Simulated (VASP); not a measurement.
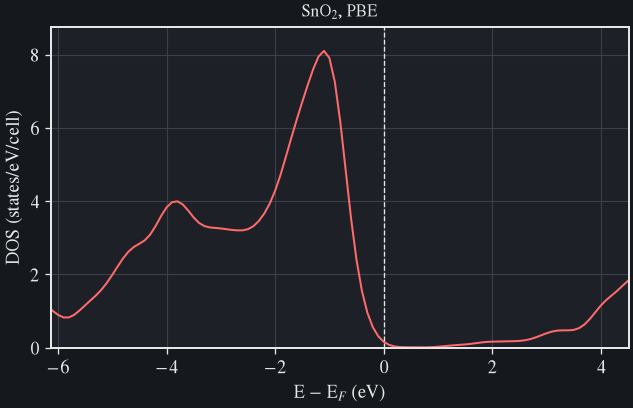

Density of states. Energies are counted from the Fermi level. The DOS curve is built from the levels of the k mesh with Gaussians 0.55 eV wide, which also blur the band edges; ripples of that width can come from the mesh.

Structure: rutile-type SnO₂, space group P4_2/mnm, 6 atoms in the cell; a = 4.829 Å, c = 3.242 Å (tetragonal axes).

VASP 6.6.1; PBE, VASP PAW PBE potentials, release 64 (Sn_d, O), no spin polarisation, no spin-orbit coupling, 6×6×8 k mesh, 520 eV cutoff.

Metal or insulator, going by the density of states?

Answer. There is a gap; over the k points computed it is 0.64 eV (direct to within 0.02 eV).

Where is the tallest peak of the filled states in the window?

Answer. Within the window shown, the tallest peak of the filled states lies 1.0 eV under the valence-band top, at about 8.1 states per eV and cell.

LDA, GGA and most meta-GGA functionals understate gaps. The cell was derived from a database entry in an earlier step, so it needn't be the measured one.

The PBE band structure behind this (6 atoms in its input) took 2 min of wall time on 2 MPI ranks of Intel Xeon Platinum 8488C (Sapphire Rapids). Command: `mpirun -np 2 vasp_std > vasp.out`. The host was shared, so the time is rough.
